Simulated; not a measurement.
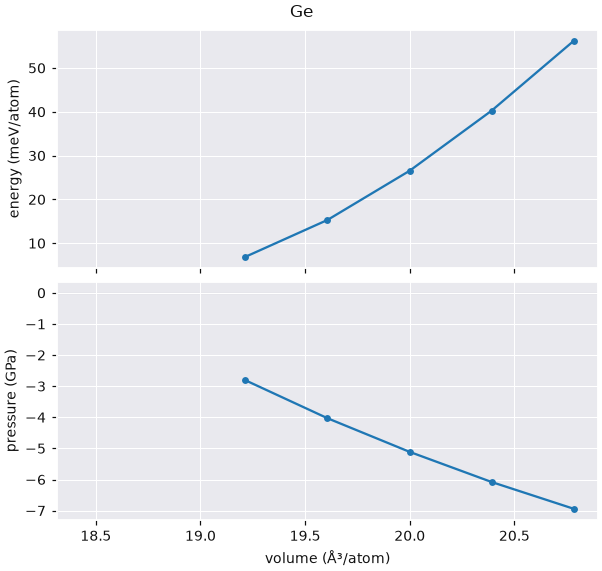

Plotted: energy and pressure against volume for Ge, space group Cmmm (No. 65).

Cell as given: a = 2.952 Å, b = 2.952 Å, c = 2.698 Å, α = 90.00°, β = 90.00°, γ = 123.51°; 1 atom.

Calculation: all-electron LAPW DFT, no spin polarisation; energies at scaled volumes of the given cell, shape and fractions fixed, counted from the fit's minimum, third-order Birch-Murnaghan fit. Level: PBEsol.

- k mesh: 11×11×10
- occupations: Fermi–Dirac
- smearing width: 0.05 eV
- potentials: all electron LAPW, scalar relativistic
- program settings: basis error eV/atom 0.001

The points at volume 18.43 Å³/atom and 18.82 Å³/atom are left out of the plot. What values does the calculation give there?

```tsv
volume (Å³/atom)	energy (meV/atom)	pressure (GPa)
18.43	0.01	0.11
18.82	1.68	-1.44
```

Keep in mind: the fit and the printed pressures may not fully agree, or the minimum may lie near the end of the range; the atomic fractions, and in a volume scan the shape, are frozen while scaling, which makes layered, chain and framework solids too stiff.

Timing: the PBEsol equation of state behind this took 2.5 min of wall time on one thread of Arm Neoverse N1. The host was shared with other jobs. The program was a development build.
